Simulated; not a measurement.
# Run report: GaH3O3, field-gradient calculation (part 2 of 2)

Continued. System: GaH3O3 (R-3, 28 atoms in the cell). Method: DFT, PBE, plane-wave PAW, default files, scalar-relativistic, no spin polarisation; cutoff 420 eV, 4×4×4 k-mesh, Fermi–Dirac smearing of 0.02 eV. The structure derives from a Materials Project entry.

## Output, continued
```
  k-point 2: bands = ["-14.3607", "-14.3056", "-13.7582", "-13.6740", "-13.5903", "-13.4670", "-13.3230", "-13.2285", "-13.1662", "-12.8358", "-12.7734", "-12.7494", "-7.8820", "-7.8312", "-7.7593", "-7.7366", "-7.7283", "-7.7232", "-7.7101", "-7.6932", "-7.6887", "-7.6834", "-7.6684", "-7.6679", "-7.6582", "-7.6051", "-7.5990", "-7.5913", "-7.5748", "-7.5274", "-7.4441", "-7.3584", "-2.0641", "-2.0473", "-1.8390", "-1.7303", "-1.3508", "-1.3366", "-1.0883", "-0.9172", "-0.6188", "-0.4901", "-0.2138", "-0.1073", "0.1941", "0.2929", "0.9203", "1.0189", "1.2934", "1.3685", "2.2767", "2.4243", "2.5839", "2.6794", "2.7582", "2.8036", "3.0685", "3.1528", "3.5326", "3.6402", "3.6446", "3.7492", "3.7543", "3.9323", "4.0749", "4.1171", "4.2837", "4.3059", "10.6876", "10.7750", "12.3323", "12.5350", "12.7547", "12.9544", "14.0862", "14.2686", "14.4868", "14.8001", "14.8322", "15.2883", "15.7698", "16.2356", "16.5247", "16.6337", "16.8443", "17.0725", "17.1132", "17.3054", "17.4633", "17.5064", "17.6651", "18.0000", "18.1148", "18.3252", "18.3280", "18.4018"]
  k-point 13: bands = ["-14.0506", "-14.0506", "-13.9767", "-13.9767", "-13.8559", "-13.7074", "-13.2299", "-13.0736", "-13.0736", "-12.7486", "-12.7316", "-12.7316", "-7.9370", "-7.9370", "-7.8206", "-7.8193", "-7.8193", "-7.7740", "-7.7555", "-7.7555", "-7.6860", "-7.6857", "-7.6857", "-7.6790", "-7.6643", "-7.6643", "-7.5806", "-7.5806", "-7.5692", "-7.3136", "-7.2287", "-7.2287", "-2.2535", "-1.6156", "-1.4286", "-1.3780", "-1.3780", "-1.2936", "-1.2936", "-0.5931", "-0.5931", "-0.3431", "-0.3431", "-0.2574", "-0.0735", "0.7201", "0.8647", "0.8647", "1.2311", "1.3222", "1.3222", "1.4189", "1.5750", "1.5750", "3.4874", "3.5854", "3.5854", "3.7006", "3.7230", "3.7430", "3.7430", "3.9033", "3.9910", "3.9910", "4.1829", "4.1829", "4.1940", "4.1940", "11.0833", "11.1023", "11.1023", "12.3878", "12.9290", "12.9290", "14.0527", "14.3625", "14.8231", "14.8231", "14.9567", "15.0078", "15.0423", "15.0423", "16.7469", "16.7915", "16.7915", "17.2544", "17.2544", "17.3678", "18.0054", "18.0054", "18.2073", "18.2073", "18.2690", "18.4028", "18.4028", "18.5024"]
--- Löwdin populations: 28 sites ---
  site symbol       q [e]
     0     Ga     11.9965
     1     Ga     12.0008
     2     Ga     11.9965
     3     Ga     11.9965
     4      H      0.6309
     5      H      0.6337
     6      H      0.6337
     7      H      0.6309
     8      H      0.6309
     9      H      0.6337
    10      H      0.6337
    11      H      0.6309
    12      H      0.6337
    13      H      0.6309
    14      H      0.6309
    15      H      0.6337
    16      O      6.6427
    17      O      6.6571
    18      O      6.6571
    19      O      6.6427
    20      O      6.6427
    21      O      6.6571
    22      O      6.6571
    23      O      6.6427
    24      O      6.6571
    25      O      6.6427
    26      O      6.6427
    27      O      6.6571
  spilling = 0.004587 (of n_electrons = 136.000000)
```

## File rho_z.tsv
```
# z_ang	rho[e/angstrom^3]
# format = dft-planar-average/11
# lattice	5.281612310	3.049340289	2.128605648
# lattice	-5.281612310	3.049340289	2.128605648
# lattice	0.000000000	-6.098680578	2.128605648
# sites	28
# site	31	2.640806155	1.524670144	1.064302824
# site	31	0.000000000	0.000000000	3.192908472
# site	31	-2.640806155	1.524670144	1.064302824
# site	31	0.000000000	-3.049340289	1.064302824
# site	1	-2.894461079	-0.558495090	3.118959562
# site	1	1.590967242	0.653980821	4.922940695
# site	1	-1.590967242	-0.653980821	1.462876249
# site	1	2.894461079	0.558495090	3.266857382
# site	1	-0.963559604	-2.785924370	3.266857382
# site	1	0.229119617	1.704808458	1.462876249
# site	1	-0.229119617	-1.704808458	4.922940695
# site	1	0.963559604	2.785924370	3.118959562
# site	1	-1.361847625	1.050827638	4.922940695
# site	1	1.930901475	-2.227429280	3.118959562
# site	1	-1.930901475	2.227429280	3.266857382
# site	1	1.361847625	-1.050827638	1.462876249
# site	8	-3.586372362	-1.000991141	3.672245474
# site	8	1.634046237	-0.139286607	4.324427383
# site	8	-1.634046237	0.139286607	2.061389561
# site	8	3.586372362	1.000991141	2.713571470
# site	8	-0.926302424	-3.606385143	2.713571470
# site	8	0.937648859	1.345482249	2.061389561
# site	8	-0.937648859	-1.345482249	4.324427383
# site	8	0.926302424	3.606385143	3.672245474
# site	8	-0.696397379	1.484768856	4.324427383
# site	8	2.660069938	-2.605394002	3.672245474
# site	8	-2.660069938	2.605394002	2.713571470
# site	8	0.696397379	-1.484768856	2.061389561
0.000000	1.026447e0
0.143544	9.321730e-1
0.287088	7.314866e-1
0.430632	5.706567e-1
0.574176	5.155114e-1
0.717720	5.402788e-1
0.861264	5.927405e-1
1.004808	6.348860e-1
1.148352	6.496022e-1
1.291896	6.371544e-1
1.435440	6.113231e-1
1.578984	5.879484e-1
1.722528	5.728961e-1
1.866072	5.623269e-1
2.009616	5.479060e-1
2.153160	5.232371e-1
2.296704	4.912755e-1
2.440248	4.683954e-1
2.583792	4.860103e-1
2.727336	5.843400e-1
2.870879	7.891216e-1
3.014423	1.062732e0
3.157967	1.271336e0
3.301511	1.271336e0
3.445055	1.062732e0
3.588599	7.891216e-1
3.732143	5.843400e-1
3.875687	4.860103e-1
4.019231	4.683954e-1
4.162775	4.912755e-1
4.306319	5.232371e-1
4.449863	5.479060e-1
4.593407	5.623269e-1
4.736951	5.728961e-1
4.880495	5.879484e-1
5.024039	6.113231e-1
5.167583	6.371544e-1
5.311127	6.496022e-1
5.454671	6.348860e-1
5.598215	5.927405e-1
5.741759	5.402788e-1
5.885303	5.155114e-1
6.028847	5.706567e-1
6.172391	7.314866e-1
6.315935	9.321730e-1
```

## File v_z.tsv
```
# z_ang	v_es[eV]	v_tot[eV]
# format = dft-planar-average/11
# xc	pbe
# density_cutoff_ev	1680
# datasets	Ga=:simpson_from_first_knot:soft	H=:simpson_from_first_knot:soft	O=:simpson_from_first_knot:soft
# lattice	5.281612310	3.049340289	2.128605648
# lattice	-5.281612310	3.049340289	2.128605648
# lattice	0.000000000	-6.098680578	2.128605648
# sites	28
# site	31	2.640806155	1.524670144	1.064302824
# site	31	0.000000000	0.000000000	3.192908472
# site	31	-2.640806155	1.524670144	1.064302824
# site	31	0.000000000	-3.049340289	1.064302824
# site	1	-2.894461079	-0.558495090	3.118959562
# site	1	1.590967242	0.653980821	4.922940695
# site	1	-1.590967242	-0.653980821	1.462876249
# site	1	2.894461079	0.558495090	3.266857382
# site	1	-0.963559604	-2.785924370	3.266857382
# site	1	0.229119617	1.704808458	1.462876249
# site	1	-0.229119617	-1.704808458	4.922940695
# site	1	0.963559604	2.785924370	3.118959562
# site	1	-1.361847625	1.050827638	4.922940695
# site	1	1.930901475	-2.227429280	3.118959562
# site	1	-1.930901475	2.227429280	3.266857382
# site	1	1.361847625	-1.050827638	1.462876249
# site	8	-3.586372362	-1.000991141	3.672245474
# site	8	1.634046237	-0.139286607	4.324427383
# site	8	-1.634046237	0.139286607	2.061389561
# site	8	3.586372362	1.000991141	2.713571470
# site	8	-0.926302424	-3.606385143	2.713571470
# site	8	0.937648859	1.345482249	2.061389561
# site	8	-0.937648859	-1.345482249	4.324427383
# site	8	0.926302424	3.606385143	3.672245474
# site	8	-0.696397379	1.484768856	4.324427383
# site	8	2.660069938	-2.605394002	3.672245474
# site	8	-2.660069938	2.605394002	2.713571470
# site	8	0.696397379	-1.484768856	2.061389561
0.000000	4.427018e0	-4.774464e0
0.143544	4.336236e0	-4.896320e0
0.287088	4.085016e0	-5.240299e0
0.430632	3.661749e0	-5.805268e0
0.574176	3.252509e0	-6.376884e0
0.717720	2.993398e0	-6.803064e0
0.861264	2.837376e0	-7.135505e0
1.004808	2.888865e0	-7.267864e0
1.148352	3.114438e0	-7.222053e0
1.291896	3.239426e0	-7.259459e0
1.435440	3.310509e0	-7.301865e0
1.578984	3.438553e0	-7.202946e0
1.722528	3.572791e0	-7.010655e0
1.866072	3.658879e0	-6.806377e0
2.009616	3.741138e0	-6.587996e0
2.153160	3.728164e0	-6.489511e0
2.296704	3.676086e0	-6.479912e0
2.440248	3.514751e0	-6.648042e0
2.583792	3.141123e0	-7.098529e0
2.727336	2.740602e0	-7.600293e0
2.870879	2.298046e0	-8.129237e0
3.014423	1.842824e0	-8.668426e0
3.157967	1.564466e0	-9.016860e0
3.301511	1.564466e0	-9.016860e0
3.445055	1.842824e0	-8.668426e0
3.588599	2.298046e0	-8.129237e0
3.732143	2.740602e0	-7.600293e0
3.875687	3.141123e0	-7.098529e0
4.019231	3.514751e0	-6.648042e0
4.162775	3.676086e0	-6.479912e0
4.306319	3.728164e0	-6.489511e0
4.449863	3.741138e0	-6.587996e0
4.593407	3.658879e0	-6.806377e0
4.736951	3.572791e0	-7.010655e0
4.880495	3.438553e0	-7.202946e0
5.024039	3.310509e0	-7.301865e0
5.167583	3.239426e0	-7.259459e0
5.311127	3.114438e0	-7.222053e0
5.454671	2.888865e0	-7.267864e0
5.598215	2.837376e0	-7.135505e0
5.741759	2.993398e0	-6.803064e0
5.885303	3.252509e0	-6.376884e0
6.028847	3.661749e0	-5.805268e0
6.172391	4.085016e0	-5.240299e0
6.315935	4.336236e0	-4.896320e0
```

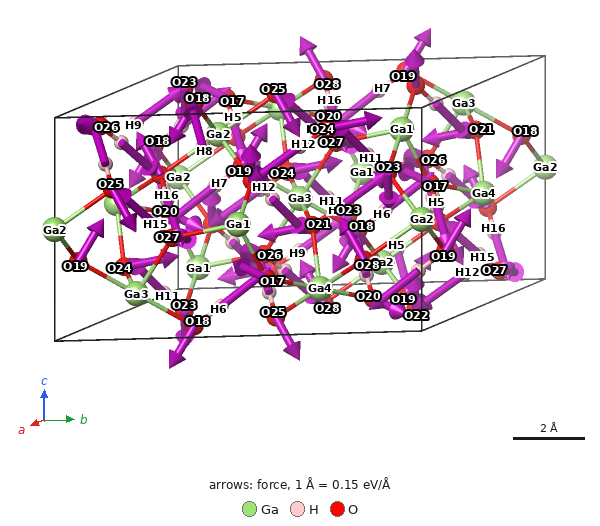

**Figure 1.** Forces on the atoms as pink arrows (ball-and-stick view of the cell 3 times as large as that of the calculation, set on its symmetry axes, seen slightly off an axis; atoms are numbered from 1 in the order of the input). The largest act on all 12 H atoms (0.28 eV/Å); O17, O20, O21, O24, O26, O27 (0.24 eV/Å); O18, O19, O22, O23, O25, O28 (0.21 eV/Å). The geometry is not a stationary point of this energy.

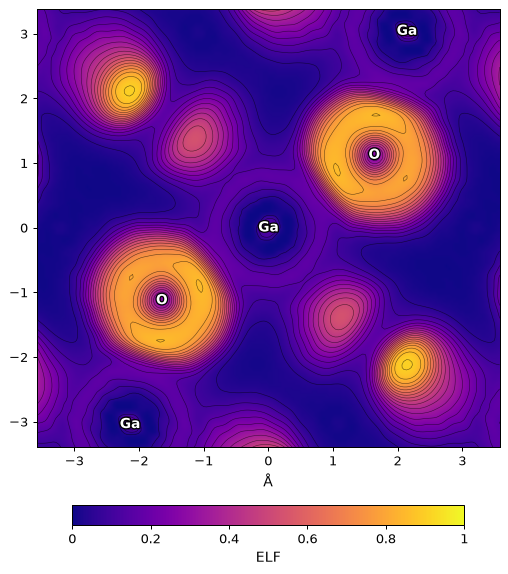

**Figure 2.** Electron localisation function on the (010) plane of the calculation cell. The section cuts through Ga and O sites. Ga–O (1.99 Å): the ELF is about 0.30 at the midpoint. In a PAW calculation such maps are meaningful between the atoms, not at the nuclei.

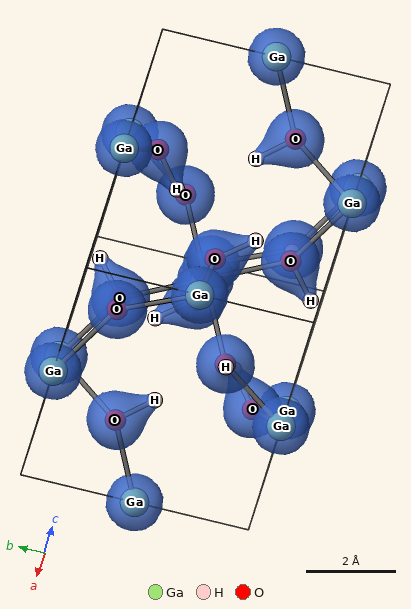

**Figure 3.** Isosurface of the valence pseudo-density at 1.5 e/Å³ (blue), seen at an oblique angle. Sticks mark near contacts. The outline is the calculation cell. At this value the density breaks into separate islands; it holds about 60 % of the electrons treated as valence (semicore included). It is pinched off along the Ga–O (1.97 Å) and Ga–O (2.03 Å) contacts. On the grid the lowest density along these lines, outside the cores, is 2 e/Å³ (O–H, 0.99 Å), 0.61 e/Å³ (Ga–O, 1.97 Å) and 0.54 e/Å³ (Ga–O, 2.03 Å).

This output came from the following input.

## The input
```yaml
crystal:
  lattice:
    - [5.2816123101, 3.049340289, 2.128605648]
    - [-5.2816123101, 3.049340289, 2.128605648]
    - [0.0, -6.098680578, 2.128605648]
  atoms:
    - { symbol: Ga, position: [0.5, 0.0, 0.0] }
    - { symbol: Ga, position: [0.5, 0.5, 0.5] }
    - { symbol: Ga, position: [0.0, 0.5, 0.0] }
    - { symbol: Ga, position: [0.0, 0.0, 0.5] }
    - { symbol: H, position: [0.18388134, 0.73190738, 0.54947074] }
    - { symbol: H, position: [0.95727609, 0.65604852, 0.69942914] }
    - { symbol: H, position: [0.04272391, 0.34395148, 0.30057086] }
    - { symbol: H, position: [0.81611866, 0.26809262, 0.45052926] }
    - { symbol: H, position: [0.26809262, 0.45052926, 0.81611866] }
    - { symbol: H, position: [0.34395148, 0.30057086, 0.04272391] }
    - { symbol: H, position: [0.65604852, 0.69942914, 0.95727609] }
    - { symbol: H, position: [0.73190738, 0.54947074, 0.18388134] }
    - { symbol: H, position: [0.69942914, 0.95727609, 0.65604852] }
    - { symbol: H, position: [0.54947074, 0.18388134, 0.73190738] }
    - { symbol: H, position: [0.45052926, 0.81611866, 0.26809262] }
    - { symbol: H, position: [0.30057086, 0.04272391, 0.34395148] }
    - { symbol: O, position: [0.18083703, 0.85986687, 0.68448436] }
    - { symbol: O, position: [0.82427156, 0.51488758, 0.69241838] }
    - { symbol: O, position: [0.17572844, 0.48511242, 0.30758162] }
    - { symbol: O, position: [0.81916297, 0.14013313, 0.31551564] }
    - { symbol: O, position: [0.14013313, 0.31551564, 0.81916297] }
    - { symbol: O, position: [0.48511242, 0.30758162, 0.17572844] }
    - { symbol: O, position: [0.51488758, 0.69241838, 0.82427156] }
    - { symbol: O, position: [0.85986687, 0.68448436, 0.18083703] }
    - { symbol: O, position: [0.69241838, 0.82427156, 0.51488758] }
    - { symbol: O, position: [0.68448436, 0.18083703, 0.85986687] }
    - { symbol: O, position: [0.31551564, 0.81916297, 0.14013313] }
    - { symbol: O, position: [0.30758162, 0.17572844, 0.48511242] }
kpoints:
  mp_grid: { grid: [4, 4, 4] }
scf:
  occupations: { method: fermi_dirac, width: 0.02 }
hamiltonian:
  xc: pbe
  pseudopotentials: { kind: paw }
output:
  forces: true
  stress: true
  populations: true
  efg:
    quadrupole_moments_barn: { Ga: 0.107, H: 0.00285783, O: -0.02558 }
    contact_densities: true
  write_density: true
  write_potential: true
  elf: true
  volumetric_format: npy
```

Launch command:
```bash
dft run input.yaml --threads 1 --pin off --max-ram 2560MiB --backend cpu --events-out ev --progress --plain --runs-dir out
```

## Summary

- outcome: converged
- space group (tolerance 0.01 Å): R-3 (148)
- electrons treated: 136
- free energy: −22138.8031 eV
- Fermi energy: 6.455 eV
- gap on the k-point mesh: 4.24 eV
- pressure: 6.21 GPa
- field gradient V_zz (10²¹ V/m²): Ga 2.60, Ga −0.71, Ga 2.60, Ga 2.60, H 3.15, H 2.94, H 2.94, H 3.15 (the first 8 of 28 sites)
- largest force (length of the vector): 0.279 eV/Å
- hardware: 1 thread of Arm Neoverse V1, 24 GiB of memory available, shared host
- wall time: 34 s
- peak memory: 0.61 GiB

The cell is under a pressure of 6.2 GPa at this level, so it is not at its equilibrium volume.
